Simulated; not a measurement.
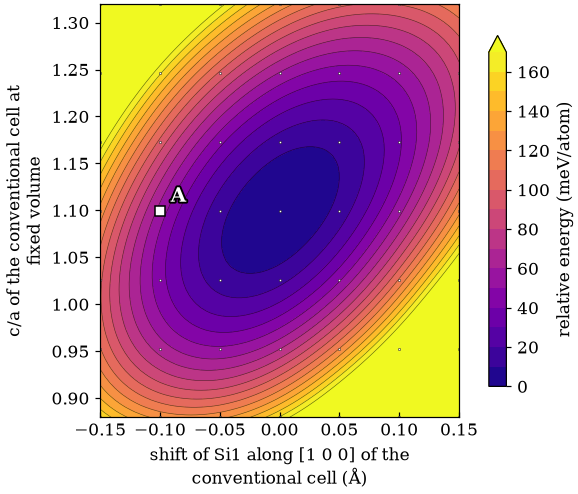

SiO2 (P3_121, No. 152; 9 atoms in the cell). The energy is mapped over a free internal coordinate and the cell. The first coordinate is: shift of Si1 along [1 0 0] of the conventional cell, Cartesian (1 0 0), its symmetry partners moved as symmetry demands (measured in the relaxed cell); the second: c/a of the conventional cell at fixed volume. Nothing is relaxed (all other coordinates fixed). The grid has 7 × 7 points. Points are written as (first, second). All energies are given in meV/atom relative to the lowest grid point. Level of theory: DFT PBEsol, scalar-relativistic, plane waves, PAW. Settings: cutoff 520 eV, k-mesh 6×6×4 in the order of the run's cell vectors, gaussian smearing 0.05 eV, no spin polarisation.

In the figure: filled contours, dots at the grid points, one colour for all values above the top of the scale, the point A. Between grid points the surface is interpolated.

Question: Which way does the force act at A, and how strong is it?

Answer: A, at (−0.10 Å, 1.099), is not a stationary point. The computed force is 1100 meV/atom for each Å towards larger values of the first coordinate and 370 meV/atom for each unit towards smaller values of the second coordinate.

PAW datasets: the set soft_1.

The run behind this (9 atoms in its input) took 9.5 min of wall time on 2 threads of Arm Neoverse N1. Command: `dft run input.yaml --threads 2 --pin off --max-ram 4096MiB --backend cpu --events-out ev --progress --plain --runs-dir out`. The host was shared, and the program was a development build.
